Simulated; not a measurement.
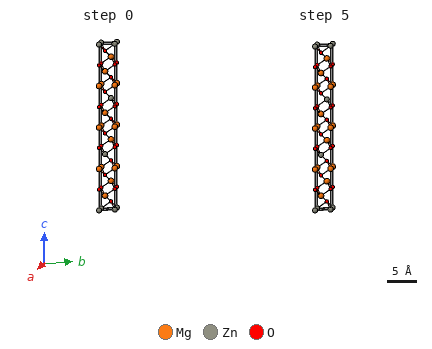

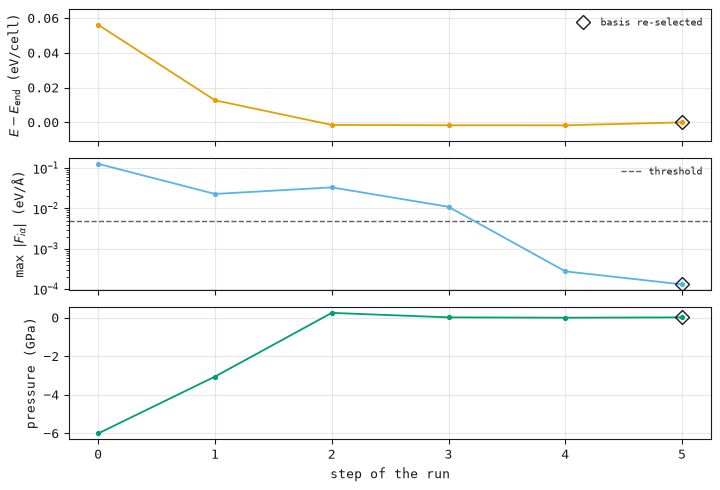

First and last geometry of a relaxation of solid Mg3ZnO4 (built on the database structure type), with the history of the run. A ball-and-stick model of the conventional cell (3 times the calculation's cell), seen from a free direction. Lengths and directions refer to the drawn axes.

Method: DFT, r2SCAN, plane waves, PAW. Set-up: plane-wave cutoff 500 eV; k-point mesh 8 × 8 × 8; occupations fermi dirac; smearing width 0.02 eV; no spin polarisation; cell and atoms relaxed; force threshold 0.005 eV/Å.

Did the run converge, and what did it change?

It converged. The largest moves relative to the cell, 0.006 Å, are those of O atoms. By element the largest moves are O 0.006 Å, Mg 0.001 Å. Zn stays in place. Cell: a = b 3.024 → 2.986 Å (−1.3 %), c 29.565 → 29.206 Å (−1.2 %). Volume −3.7 %. Among the contacts that change: O–Zn 2.164 → 2.133 Å, Mg–O 2.134 → 2.108 Å, Mg–O 2.117 → 2.093 Å. The space group stays R-3m (No. 166). After 4 accepted moves (5 points after the start) the energy has fallen by 56.2 meV per cell of the calculation. Largest force component: 0.13 eV/Å at the start, 0.00013 eV/Å at the end. The pressure goes from −6.01 to 0.02 GPa. At 1 point the geometry stayed and the basis and grid were re-selected for the new cell (energy shift of 1.7 meV per cell of the calculation at most each time).

```csv
step,"E − E(0), meV/atom","largest force component, eV/Å","pressure, GPa","volume, Å³/atom",note
0,0.00,0.1282,-6.01,9.758,
1,-5.43,0.0230,-3.06,9.575,
2,-7.20,0.0334,0.25,9.386,
3,-7.23,0.0110,0.02,9.399,
4,-7.23,0.0003,0.00,9.400,
5,-7.02,0.0001,0.02,9.400,"same geometry, new basis"
```

Time and hardware: the r2SCAN relaxation behind this (8 atoms in its input) took 38 s (wall time) on 4 threads of Arm Neoverse V1, with a peak memory of 0.73 GiB. Launch command: `dft run input.yaml --threads 4 --pin off --max-ram 5529MiB --backend cpu --events-out ev --progress --plain --runs-dir out`. The host was shared with other jobs. The program was a development build.
